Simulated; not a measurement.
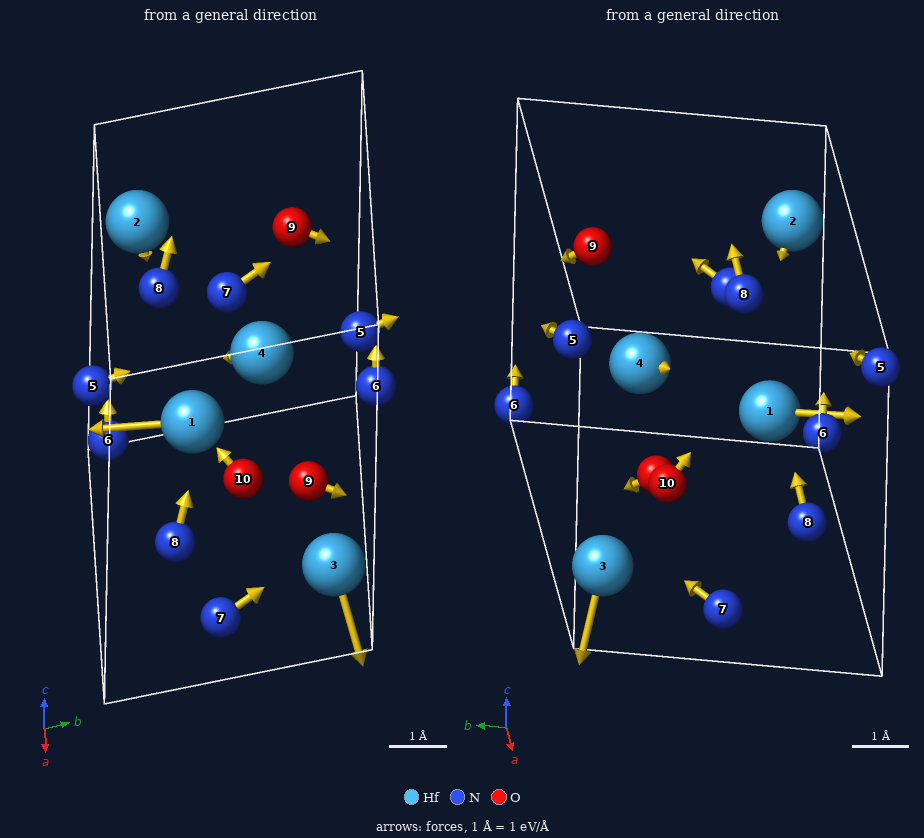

The crystal in a spheres-only representation, seen from two general directions. The outline marks the cell (the run's own, in a reduced setting). The arrows are the computed forces on the atoms.

System: Hf$_{2}$N$_{2}$O. Electronic-structure method: unnamed code, DFT r2SCAN, scalar-relativistic, plane waves, PAW. Parameters: 500 eV cutoff, k-points about 0.21 Å⁻¹ apart, Gaussian smearing of 0.05 eV, no spin polarisation.

Would an optimiser stop at this geometry?

No. The atoms still feel forces of up to about 1.4 eV/Å, far above a usual threshold of 0.01 to 0.03 eV/Å.

Where does the largest force act?

Hf1 and Hf3, about 1.4 eV/Å.

Its origin is a structure listed in the Materials Project. The cell was then strained or its atoms displaced on purpose. It was the input of a calculation with the program.

Run time: the r2SCAN single point behind this (10 atoms in its input) took 64 s of wall time on 2 threads of Intel Xeon at 2.7 GHz, with a peak memory of 1.3 GiB. The host was shared, and the program was a development build.
